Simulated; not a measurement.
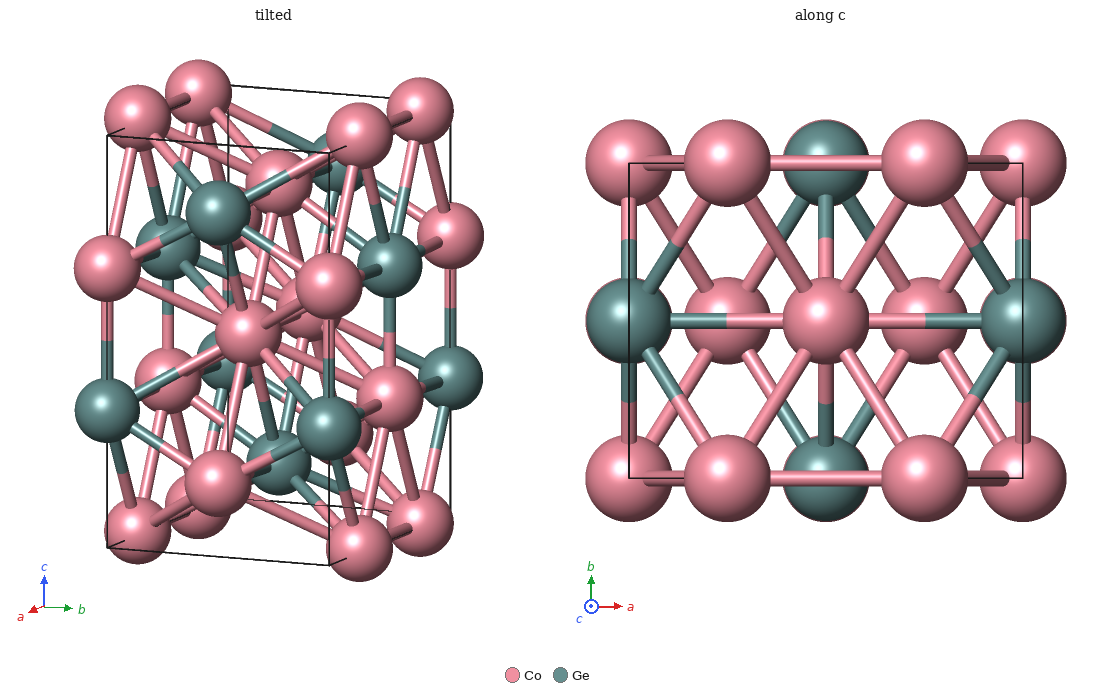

An orthographic ball-and-stick view of the structure, slightly off an axis and along the c axis. The box is the conventional unit cell; atoms on or close to its faces, edges and corners are drawn wherever they repeat.

The material is Co2Ge. The atoms follow space group Amm2 (No. 38); the Bravais lattice is base-centred orthorhombic. The cell has 12 atoms, namely 8 Co, 4 Ge. Ge is linked to eleven Co. Co takes three kinds of site: 2a with six Co and five Ge; 4c with eight Co and six Ge; 2b with six Co and five Ge. The bonds build a three-dimensional framework.

Origin of the cell: a structure listed in the Materials Project. The cell was then strained or its atoms displaced on purpose. It went into a calculation with the program.

At this level of theory the cell isn't at rest (force components up to 1.0 eV/Å), so its distances can differ from those at equilibrium, the more so the softer the solid.

Time and hardware: the PBEsol single point behind this (6 atoms in its input) took 57 s of wall time on one thread of Intel Xeon 6975P-C (Granite Rapids), with a peak memory of 0.94 GiB. The host was shared with other jobs. The program was a development build.
